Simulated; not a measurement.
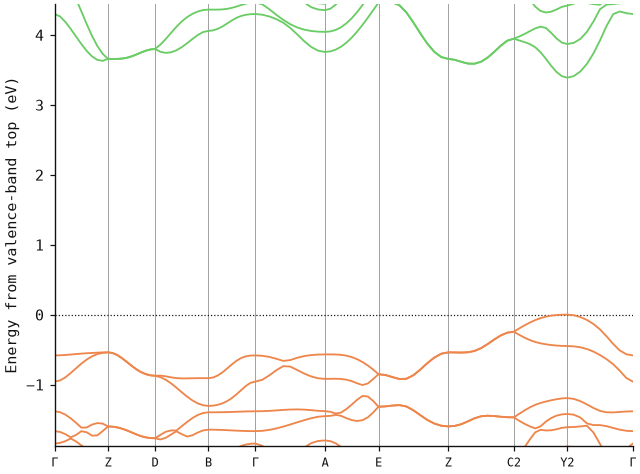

Band structure. Energies are counted from the top of the valence band. The path runs straight from each named point to the next.

Question: Which of these calculations gave it?
A. CsGeI3, space group R3m (No. 160), 5 atoms in the cell; PBE
B. PbSO3, space group P2_1/m (No. 11), 10 atoms in the cell; PBE
C. TiO2, space group I4_1/amd, 6 atoms in the cell; HSE06

Answer: B. A wide-gap semiconductor or insulator. The gap along this path is 3.39 eV and direct: both edges lie at Y2. The top valence level at Y2 is a single band, not degenerate (spin aside). The direct gaps are 4.20 eV at Z, 4.97 eV at B and 4.19 eV at C2.

Computed with an electronic-structure code: DFT, PBE, plane waves, PAW, no spin polarisation, 6×6×4 k mesh, 420 eV cutoff.

The atoms aren't at rest in this cell (largest force 0.6 eV/Å), so the relaxed material can differ. The cell is at 6 GPa in this functional. Spin-orbit coupling is left out, which matters for Pb.

Run times: of two of the runs behind this (PBE band structure; inputs of 5 to 10 atoms), the shorter took 14 s of wall time and the longer 40 s, on 1 to 2 threads of AMD EPYC 7R13 (Zen 3). The hosts were shared with other jobs. The program was a development build.
